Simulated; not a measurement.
# FeO: one change and its effect

System: FeO (Fm-3m, 2 atoms in the cell).
Method of the first run: Kohn-Sham DFT of a periodic cell, BLYP, built-in PAW, spin-polarised.

The structure derives from an entry of the Crystallography Open Database. Text and figures count atoms from 1; the logs count them from 0 in places.

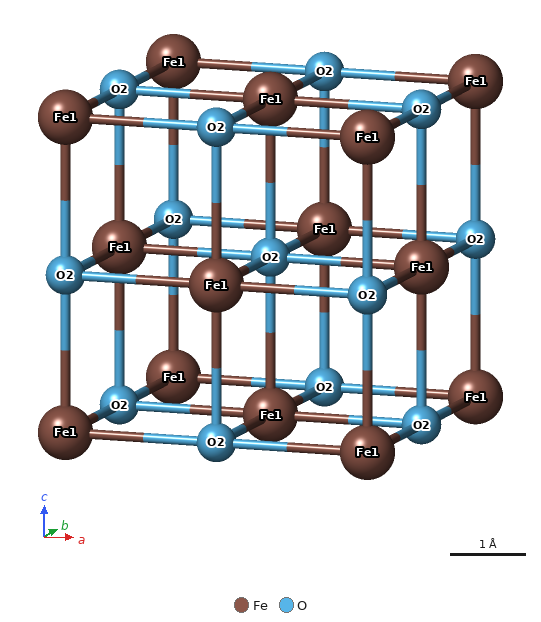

Fig. 1: The input geometry (ball-and-stick view of the cell 4 times as large as that of the calculation, set on its symmetry axes, seen slightly off an axis; atoms are numbered from 1 in the order of the input).

**Input file, the first run**
```yaml
crystal:
  lattice:
    - [0.0, 2.1554, 2.1554]
    - [2.1554, 0.0, 2.1554]
    - [2.1554, 2.1554, 0.0]
  atoms:
    - { symbol: Fe, position: [0.0, 0.0, 0.0], spin: 3.0 }
    - { symbol: O, position: [0.5, 0.5, 0.5] }
hamiltonian:
  xc: blyp
  pseudopotentials: { kind: paw }
magnetization:
  spin_polarized: true
kpoints:
  mp_grid: { grid: [11, 11, 11] }
scf:
  occupations: { method: fermi_dirac, width: 0.05 }
output:
  forces: true
  stress: true
relax:
  f_tol: 0.01
  max_steps: 40
  cell: { stress_tol: 0.05 }
```

Launched with:
```bash
dft run input.yaml --threads 2 --pin off --max-ram 5632MiB --backend cpu --events-out ev --progress --plain --runs-dir out
```

Hardware: 2 threads of Intel Xeon @ 2.50GHz (Skylake/Cascade Lake), 64 GiB of memory available, shared host.

**Output, shortened to warnings, some set-up lines, iterations and results (the first run)**
```
Basis set: ecut = 420 eV, 387 PW (Γ), exchange–correlation on 48×48×48 points (8 copies of the dense FFT grid, shifted against one another)
Symmetry: 48 space group operations
k-points: 56 of 1331
Initial density: superposition of atomic densities (chi_scale 0.1, normalization cell, long waves kept (reshape's long-wave potential 0.00 eV rms))
[...]
SCF iter   1: F=—  HF=-5056.352020 eV  |F-HF|=—  |Δ(HF+E_count)|=         —  Δρ=1.22e-1 (↑1.22e-1 ↓5.66e-2)  dr2=3.85e0  dr2_m=5.62e-1  M=3.375 μB ∫|m|=3.375 μB  β_m=0.30  …
SCF iter   2: F=—  HF=-5056.513808 eV  |F-HF|=—  |Δ(HF+E_count)|=   1.62e-1  Δρ=7.31e-2 (↑7.31e-2 ↓3.87e-2)  dr2=6.88e-1  dr2_m=4.42e-1  M=3.552 μB ∫|m|=3.553 μB  β_m=0.44  …
SCF iter   3: F=—  HF=-5056.800275 eV  |F-HF|=—  |Δ(HF+E_count)|=   2.86e-1  Δρ=3.58e-2 (↑3.58e-2 ↓2.99e-2)  dr2=1.56e-1  dr2_m=1.61e-1  M=3.724 μB ∫|m|=3.726 μB  β_m=0.57  …
SCF iter   4: F=—  HF=-5056.928187 eV  |F-HF|=—  |Δ(HF+E_count)|=         —  Δρ=2.13e-2 (↑2.13e-2 ↓1.86e-2)  dr2=5.87e-2  dr2_m=5.38e-2  M=4.000 μB ∫|m|=4.007 μB  β_m=0.57  …
SCF iter   5: F=—  HF=-5056.931431 eV  |F-HF|=—  |Δ(HF+E_count)|=   3.24e-3  Δρ=9.65e-3 (↑8.49e-3 ↓9.65e-3)  dr2=9.65e-3  dr2_m=1.13e-2  M=3.999 μB ∫|m|=4.008 μB  β_m=0.62  …
[... 55 lines ...]
SCF iter   5: F=—  HF=-5056.946532 eV  |F-HF|=—  |Δ(HF+E_count)|=   1.40e-9  Δρ=4.99e-7 (↑2.62e-7 ↓4.99e-7)  dr2=4.92e-11  dr2_m=1.89e-11  M=4.000 μB ∫|m|=4.011 μB  β_m=0.92  …
SCF iter   6: F=—  HF=-5056.946532 eV  |F-HF|=—  |Δ(HF+E_count)|=  6.82e-11  Δρ=7.11e-8 (↑6.80e-8 ↓7.11e-8)  dr2=3.81e-12  dr2_m=3.22e-14  M=4.000 μB ∫|m|=4.011 μB  β_m=0.93  …
SCF iter   7: F=-5056.946532 eV  HF=-5056.946532 eV  |F-HF|=5.46e-12  |Δ(HF+E_count)|=  5.46e-12  Δρ=1.01e-7 (↑6.42e-8 ↓1.01e-7)  dr2=4.20e-12  dr2_m=1.54e-13  M=4.000 μB …
SCF 7 converged in 7 iterations: F = -5056.946532 eV  dr2 = 4.20e-12
relax step   7: F+E_penalty+E_count = -5056.94653250 eV  Δ(F+E_penalty+E_count) = -1.979e-4 eV  max|allowed force component| = 4.654e-29 eV/Å  Δτ_max = 0.0000 Å  P = +0.020 …
basis re-selected at this cell: Δ(F+E_penalty+E_count) = -1.979e-4 eV, ΔP = +0.006 GPa vs the last step (what re-selecting the basis moved, of the pressure what is left beyond the Pulay correction that the steps carried, after the strain that the cell walked since its last selection, with what the …
SCF converged after 7 iterations
Magnetization: 4.0000 μB (13.0000 up, 9.0000 down)
Absolute magnetization: 4.0107 μB (∫|ρ↑−ρ↓|, with the PAW one-centre terms)
Spin contamination: 0.0102 ħ² per cell (⟨S²⟩ above its minimum at these occupations)
Per-site moments (μB) at R_I (Å): [(3.451447830476327, 0.9001944125355881), (0.33446950317269725, 0.9001944125355881)]
Free energy (F): -5056.946532 eV
Harris-Foulkes:  -5056.946532 eV  (|F-HF|=5.46e-12)
Internal energy: -5056.933665 eV  (E = F + TS)
E sigma→0 (E₀):  -5056.940099 eV
Entropy (-TS):   -0.012868 eV (-6.434 meV/atom)
Fermi energy:    14.185784 eV
--- Per-component energies (eV) ---
  E_band       = -271.496825
  E_kinetic    = 515.070700
  E_local      = -2651.468777  (includes V_loc(G=0)·N_el)
  E_nonlocal   = 278.140686
  E_hartree    = 1082.347771
  E_xc         = -185.589761
  E_vxc        = -237.279044  (∫ρ·V_xc dr)
  E_paw        = -1541.851034  (= ΣΔE_a)
  E_vpaw       = -340.659305  (= ΣTr[D̂ρ^β])
  E_aug_tail   = 0.003476  (compensation charges beyond the density's cutoff)
  E_ewald      = -2553.599429
  E_core_change = 0.012704  (= ΣΔE_core)
  E_smearing   = -0.012868  (= −TS)
  E_closure    = 0.000000  (closes the sum)
  Σ components = -5056.946532   (vs F -5056.946532, Δ=0.00e0)
--- Forces (eV/Å), atoms counted from 1 ---
  atom   1  Fe     0.00000000    -0.00000000    -0.00000000
  atom   2  O     -0.00000000    -0.00000000    -0.00000000
  max |Σ_I F_I| component: 8.36e-29 eV/Å
--- Stress (GPa, compression-positive) ---
        0.019709      -0.000000      -0.000000
       -0.000000       0.019709       0.000000
       -0.000000       0.000000       0.019709
  P = ⅓ Tr σ = 0.0197 GPa (0.197 kbar)
--- Relaxed structure (5 steps of the walk, 5 accepted, 2 SCFs on fresh bases) ---
  F+E_penalty+E_count = -5056.94653250 eV   max|allowed force component| = 4.654e-29 eV/Å   (the final SCF, on the basis selected at the relaxed cell)
  cell:  # Å, volume = 20.7858 Å³
    - [-1.180295162307455e-34, 2.1822894849347594, 2.1822894849347594]
[...]
```

The second run used a changed input.

**The two runs side by side**

```csv
quantity,the first run,the second run
outcome,converged,converged
free energy per atom (eV),−2528.4733,−2525.9175
"energy per atom, smearing taken to zero (eV)",−2528.4700,−2525.9145
net moment of the cell (μB),4.00,4.00
absolute moment of the cell (μB),4.01,4.02
pressure (GPa),0.02,0.01
volume per atom (Å³),10.39,10.23
largest force (eV/Å),0.000,0.000
SCF iterations,51,45
irreducible k-points,56,56
wall time (shared host),11 s,10 s
```

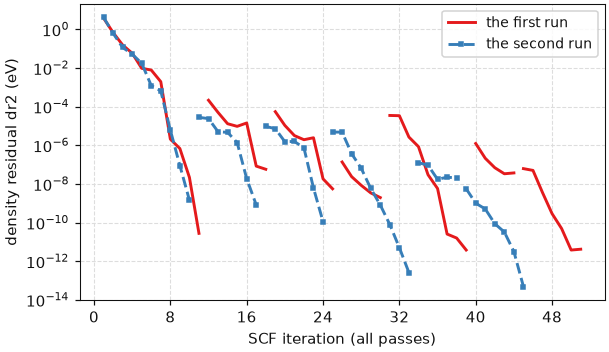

Fig. 2: Convergence of the two runs: density residual dr2 against the SCF iteration. A break in a curve parts two SCF passes. The first run takes 51 iterations in all, and the second run takes 45.

What was changed in the input?

The change (lines with − go, lines with + come):
```diff
-  xc: blyp
+  xc: revpbe
```

The total energies belong to different methods, so their difference says nothing on which is more stable or more accurate. The volume per atom goes from 10.39 to 10.23 Å³. The functional changes from BLYP to revPBE. The SCF takes 45 iterations over all geometry steps against 51.

**Output, shortened to warnings, some set-up lines, iterations and results (the second run)**
```
Basis set: ecut = 420 eV, 387 PW (Γ), exchange–correlation on 48×48×48 points (8 copies of the dense FFT grid, shifted against one another)
Symmetry: 48 space group operations
k-points: 56 of 1331
Initial density: superposition of atomic densities (chi_scale 0.1, normalization cell, long waves kept (reshape's long-wave potential 0.00 eV rms))
[...]
SCF iter   1: F=—  HF=-5051.265609 eV  |F-HF|=—  |Δ(HF+E_count)|=         —  Δρ=1.23e-1 (↑1.23e-1 ↓6.35e-2)  dr2=4.22e0  dr2_m=5.53e-1  M=3.389 μB ∫|m|=3.389 μB  β_m=0.30  …
SCF iter   2: F=—  HF=-5051.378061 eV  |F-HF|=—  |Δ(HF+E_count)|=   1.12e-1  Δρ=7.43e-2 (↑7.43e-2 ↓4.29e-2)  dr2=6.30e-1  dr2_m=5.02e-1  M=3.610 μB ∫|m|=3.610 μB  β_m=0.43  …
SCF iter   3: F=—  HF=-5051.675378 eV  |F-HF|=—  |Δ(HF+E_count)|=   2.97e-1  Δρ=4.02e-2 (↑4.02e-2 ↓3.32e-2)  dr2=1.16e-1  dr2_m=2.19e-1  M=3.815 μB ∫|m|=3.816 μB  β_m=0.62  …
SCF iter   4: F=—  HF=-5051.830186 eV  |F-HF|=—  |Δ(HF+E_count)|=         —  Δρ=1.02e-2 (↑1.02e-2 ↓9.94e-3)  dr2=5.22e-2  dr2_m=2.52e-3  M=4.000 μB ∫|m|=4.012 μB  β_m=0.62  …
SCF iter   5: F=—  HF=-5051.827114 eV  |F-HF|=—  |Δ(HF+E_count)|=   3.07e-3  Δρ=6.22e-3 (↑5.51e-3 ↓6.22e-3)  dr2=1.76e-2  dr2_m=4.81e-4  M=4.000 μB ∫|m|=4.013 μB  β_m=0.54  …
[... 47 lines ...]
SCF iter   5: F=—  HF=-5051.835083 eV  |F-HF|=—  |Δ(HF+E_count)|=  2.64e-11  Δρ=2.53e-7 (↑2.28e-7 ↓2.53e-7)  dr2=3.26e-11  dr2_m=9.54e-13  M=4.001 μB ∫|m|=4.017 μB  β_m=0.65  …
SCF iter   6: F=—  HF=-5051.835083 eV  |F-HF|=—  |Δ(HF+E_count)|=  9.82e-11  Δρ=6.97e-8 (↑6.97e-8 ↓6.79e-8)  dr2=3.16e-12  dr2_m=7.50e-14  M=4.001 μB ∫|m|=4.017 μB  β_m=0.83  …
SCF iter   7: F=-5051.835083 eV  HF=-5051.835083 eV  |F-HF|=0.00e0  |Δ(HF+E_count)|=  1.00e-11  Δρ=9.72e-9 (↑9.72e-9 ↓8.03e-9)  dr2=4.89e-14  dr2_m=2.14e-15  M=4.001 μB …
SCF 6 converged in 7 iterations: F = -5051.835083 eV  dr2 = 4.89e-14
relax step   6: F+E_penalty+E_count = -5051.83508275 eV  Δ(F+E_penalty+E_count) = -3.156e-5 eV  max|allowed force component| = 7.494e-30 eV/Å  Δτ_max = 0.0000 Å  P = +0.008 …
basis re-selected at this cell: Δ(F+E_penalty+E_count) = -3.156e-5 eV, ΔP = +0.003 GPa vs the last step (what re-selecting the basis moved, of the pressure what is left beyond the Pulay correction that the steps carried, after the strain that the cell walked since its last selection, with what the …
SCF converged after 7 iterations
Magnetization: 4.0014 μB (13.0007 up, 8.9993 down)
Absolute magnetization: 4.0167 μB (∫|ρ↑−ρ↓|, with the PAW one-centre terms)
Spin contamination: 0.0116 ħ² per cell (⟨S²⟩ above its minimum at these occupations)
Per-site moments (μB) at R_I (Å): [(3.4671684919372807, 0.8954407129938774), (0.3133558946859869, 0.8954407129938774)]
Free energy (F): -5051.835083 eV
Harris-Foulkes:  -5051.835083 eV  (|F-HF|=0.00e0)
Internal energy: -5051.823072 eV  (E = F + TS)
E sigma→0 (E₀):  -5051.829077 eV
Entropy (-TS):   -0.012011 eV (-6.006 meV/atom)
Fermi energy:    14.366712 eV
--- Per-component energies (eV) ---
  E_band       = -273.140592
  E_kinetic    = 514.473589
  E_local      = -2626.917294  (includes V_loc(G=0)·N_el)
  E_nonlocal   = 278.696945
  E_hartree    = 1071.333312
  E_xc         = -188.052048
  E_vxc        = -240.725355  (∫ρ·V_xc dr)
  E_paw        = -1534.155451  (= ΣΔE_a)
  E_vpaw       = -341.338688  (= ΣTr[D̂ρ^β])
  E_aug_tail   = 0.003598  (compensation charges beyond the density's cutoff)
  E_ewald      = -2567.155931
  E_core_change = -0.049790  (= ΣΔE_core)
  E_smearing   = -0.012011  (= −TS)
  E_closure    = 0.000000  (closes the sum)
  Σ components = -5051.835083   (vs F -5051.835083, Δ=0.00e0)
--- Forces (eV/Å), atoms counted from 1 ---
  atom   1  Fe    -0.00000000     0.00000000     0.00000000
  atom   2  O      0.00000000    -0.00000000     0.00000000
  max |Σ_I F_I| component: 1.34e-29 eV/Å
--- Stress (GPa, compression-positive) ---
        0.008484      -0.000000      -0.000000
       -0.000000       0.008484      -0.000000
       -0.000000      -0.000000       0.008484
  P = ⅓ Tr σ = 0.0085 GPa (0.085 kbar)
--- Relaxed structure (4 steps of the walk, 4 accepted, 2 SCFs on fresh bases) ---
  F+E_penalty+E_count = -5051.83508275 eV   max|allowed force component| = 7.494e-30 eV/Å   (the final SCF, on the basis selected at the relaxed cell)
  cell:  # Å, volume = 20.4583 Å³
    - [-1.878918437130249e-33, 2.1707653648336422, 2.1707653648336422]
[...]
```

For both runs: Points of doubt noted for this run: forces on files of another functional.
